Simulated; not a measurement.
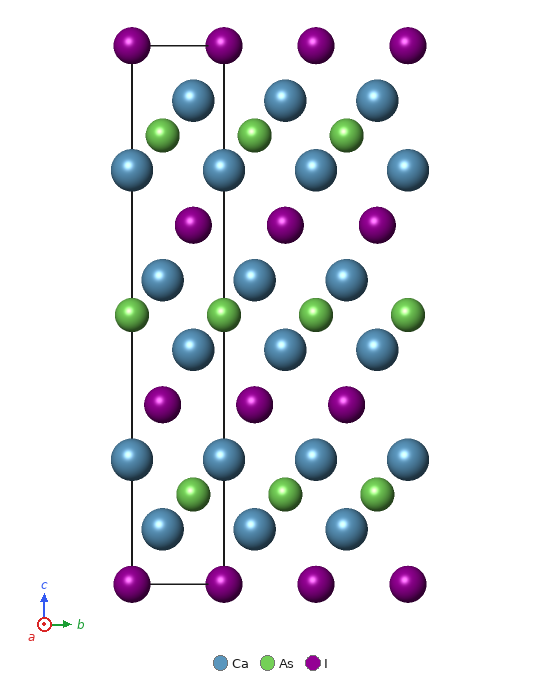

The picture looks along a close-packed row of the hexagonal mesh; c points upwards. Every atom sits on one of the three columns of the mesh; call them A, B, C in the order in which they first turn up. The sequence starts with the first layer at or above the cell's origin.

Ca₂AsI (space group R-3m, No. 166). Coordinates: a calculation's input that goes back to an entry of the Crystallography Open Database (an earlier step may have relaxed or displaced it).

Q: List the layers of one repeat.

A: I(A) – Ca(B) – As(C) – Ca(A) – I(B) – Ca(C) – As(A) – Ca(B) – I(C) – Ca(A) – As(B) – Ca(C) (twelve layers in 22.29 Å).

Heights of the layers:

| layer | atoms (column) | height (Å) | to next (Å) |
| --- | --- | --- | --- |
| 1 | I(A) | 0.00 | 2.27 |
| 2 | Ca(B) | 2.27 | 1.44 |
| 3 | As(C) | 3.71 | 1.44 |
| 4 | Ca(A) | 5.16 | 2.27 |
| 5 | I(B) | 7.43 | 2.27 |
| 6 | Ca(C) | 9.70 | 1.44 |
| 7 | As(A) | 11.14 | 1.44 |
| 8 | Ca(B) | 12.59 | 2.27 |
| 9 | I(C) | 14.86 | 2.27 |
| 10 | Ca(A) | 17.13 | 1.44 |
| 11 | As(B) | 18.57 | 1.44 |
| 12 | Ca(C) | 20.02 | 2.27 |

Cost: the PBE single point behind this (16 atoms in its input) took 2.4 s (wall time) on 4 threads of AMD EPYC 9R45 (Zen 5), with a peak memory of 1.5 GiB. The command was `dft run input.yaml --threads 4 --pin off --max-ram 5120MiB --backend cpu --events-out ev --progress --plain --runs-dir out`. The host was shared, and the program was a development build.
